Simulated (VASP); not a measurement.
HgSe

```
Hg Se
1.0
     6.07800    0.00000    0.00000
     0.00000    0.00000   -6.07800
     0.00000    6.07800    0.00000
Hg Se
4 4
Cartesian
  3.0390 0.0000 -3.0390
  0.0000 3.0390 -3.0390
  0.0000 0.0000 0.0000
  3.0390 3.0390 0.0000
  4.5585 1.5195 -4.5585
  1.5195 4.5585 -4.5585
  1.5195 1.5195 -1.5195
  4.5585 4.5585 -1.5195
```

Space group F-43m; computed pressure about 5 GPa in this cell.

The calculation used Kohn-Sham DFT of a periodic cell, PBE, VASP PAW PBE potentials, recommended (VASP).

What will maps of the valence pseudo-density and electron localisation function show?

Hg–Se (2.63 Å): ρ at the midpoint is about 0.42 e/Å³; the ELF is about 0.35 at the midpoint.

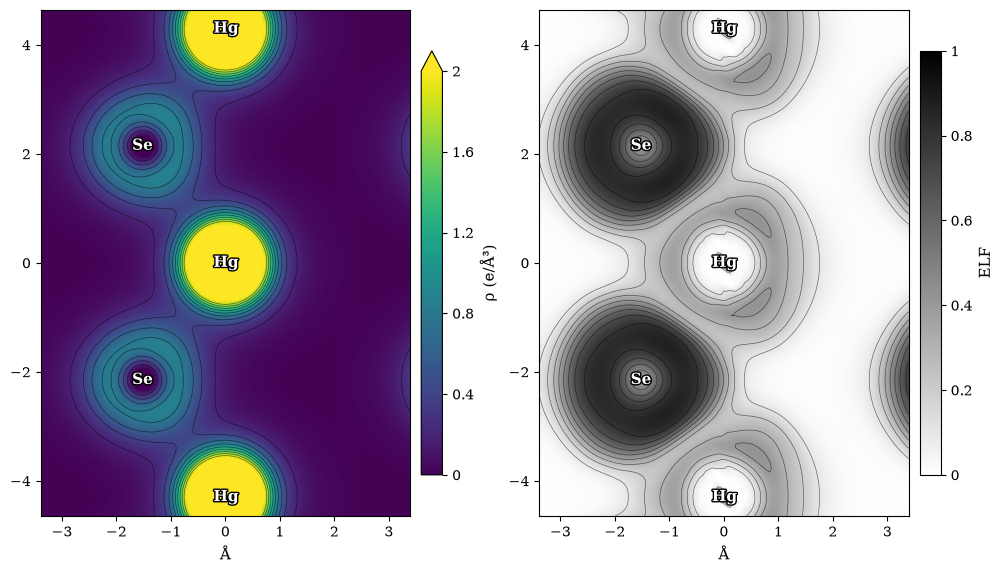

Computed valence pseudo-density and electron localisation function on the (011) plane of the conventional cell, in this order. 

Cost: the PBE single point behind this (2 atoms in its input) took 20 s (wall time) on one MPI rank of Intel Xeon Platinum 8259CL (Skylake/Cascade Lake). The command was `mpirun -np 1 vasp_std > vasp.out`. The host was shared with other jobs, which can slow a run.
